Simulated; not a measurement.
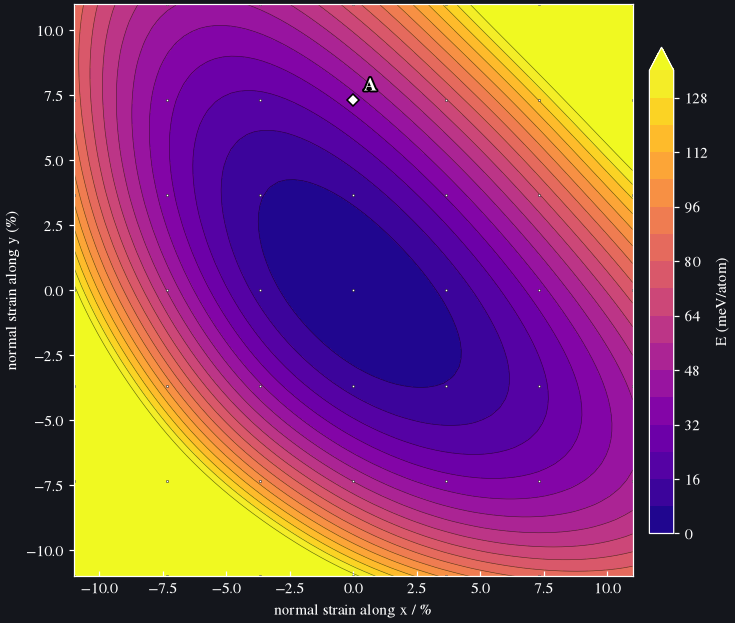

AlNi (P4/mmm, No. 123; 2 atoms in the cell). The energy is mapped over two homogeneous strains. First axis: normal strain along x. Second axis: normal strain along y. Nothing is relaxed (symmetry fixes all fractional coordinates). The scan uses a 7 × 7 grid; 28 points were computed and 21 follow by symmetry. All energies are given in meV/atom relative to the lowest grid point. The runs have no spin polarisation; a magnetic state may lie lower. Level of theory: DFT PBEsol, scalar-relativistic, plane waves, PAW. Settings: cutoff 520 eV, k-mesh 16×16×16, gaussian smearing 0.15 eV, no spin polarisation.

The picture shows filled contours, dots at the grid points, one colour for all values above the top of the scale, the point A. Between grid points the surface is interpolated.

Q: Which way does the force act at A, and how strong is it?

A: A, at normal strain along x = 0.0 %, normal strain along y = 7.3 %, is not a stationary point. The computed force is 7 meV/atom for each 1 % towards smaller values of normal strain along x and 9.3 meV/atom for each 1 % towards smaller values of normal strain along y.

PAW datasets: the set soft_1.

The run behind this (2 atoms in its input) took 12 min of wall time on 2 threads of Arm Neoverse N1. Command: `dft run input.yaml --threads 2 --pin off --max-ram 4096MiB --backend cpu --events-out ev --progress --plain --runs-dir out`. The host was shared with other jobs. The program was a development build.
